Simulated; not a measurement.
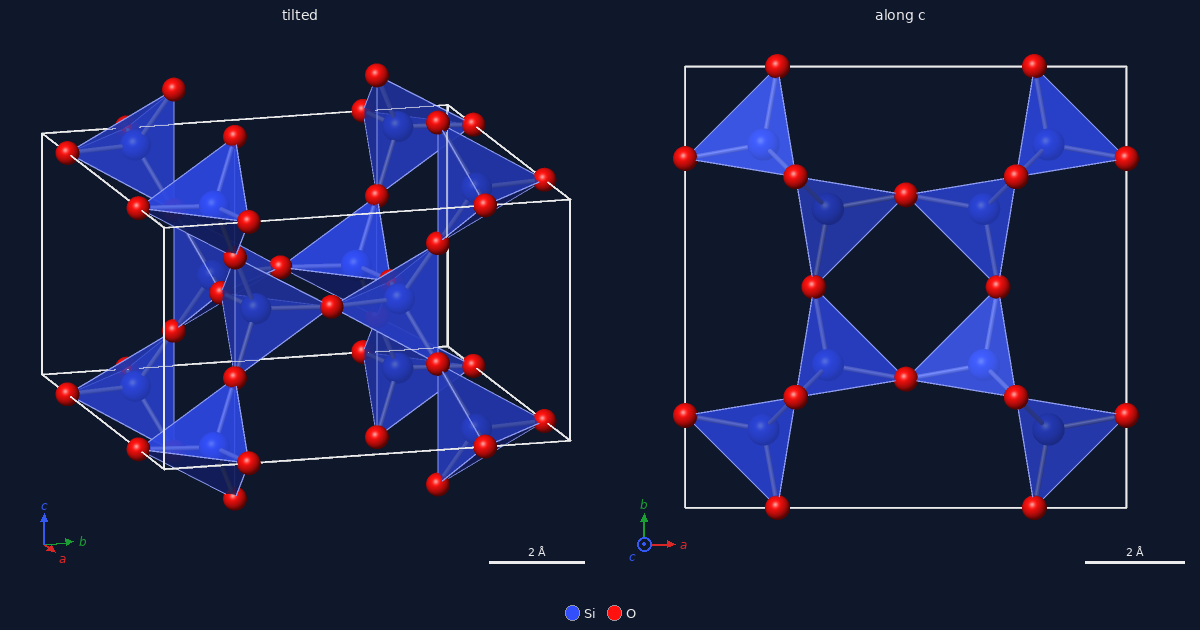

The image is a polyhedral drawing of a crystal, viewed slightly off an axis and along the c axis. One conventional unit cell is framed, with atoms on its boundary repeated. Some neighbours outside the box are added.

SiO2, space group I4/mmm (No. 139), a = 8.939 Å, b = 8.939 Å, c = 5.231 Å, α = 90.00°, β = 90.00°, γ = 90.00°. The cell started as a structure listed in the Materials Project. Earlier steps of the study, as a rule a relaxation of our own, may have changed the cell and positions, so they can lie some per cent off the listed ones. A calculation with the program used it as input.

This one geometry was computed with an electronic-structure code (DFT, plane waves, PAW) at four levels of theory: r2SCAN, HSE06, PBE0 and PBE. It was relaxed beforehand with r2SCAN.

**Which level gives the highest pressure at this volume, and what does that say about its equilibrium volume?**

Highest: PBE (3.6 GPa), which points to the largest equilibrium volume. Lowest, with the smallest volume: r2SCAN (0.0 GPa), HSE06 (-0.2 GPa) and PBE0 (-0.3 GPa). Levels within 0.5 GPa of each other can't be told apart.

**How does the band gap change with the level of theory?**

PBE: a gap of 5.45 eV, indirect, though the smallest direct gap is only 2 meV larger; r2SCAN: a gap of 6.08 eV, indirect, though the smallest direct gap is only 3 meV larger; HSE06: a gap of 7.14 eV, indirect, though the smallest direct gap is only 3 meV larger; PBE0: a gap of 7.91 eV, indirect, though the smallest direct gap is only 4 meV larger.

**Collect the results in a table.**

| level | cutoff (eV) | k-mesh of the run's cell | gap (eV) | pressure (GPa) |
| --- | --- | --- | --- | --- |
| r2SCAN | 500 | 6×6×6 | 6.08 | 0.0 |
| HSE06 | 420 | 4×4×4 | 7.14 | -0.2 |
| PBE0 | 420 | 4×4×4 | 7.91 | -0.3 |
| PBE | 420 | 6×6×6 | 5.45 | 3.6 |

Gaps are taken on the k-mesh, the band path or extra points of each run.

Wall times with 12 atoms in the input: PBE band structure, 2.7 s; r2SCAN single point, 3.9 s; HSE06 single point, 51 s; PBE0 single point, 53 s. They ran on one NVIDIA H100 GPU, with 2 threads of AMD EPYC 7R13 (Zen 3). This isn't a like-for-like benchmark. The hosts were shared, so the times are rough. The program was a development build.
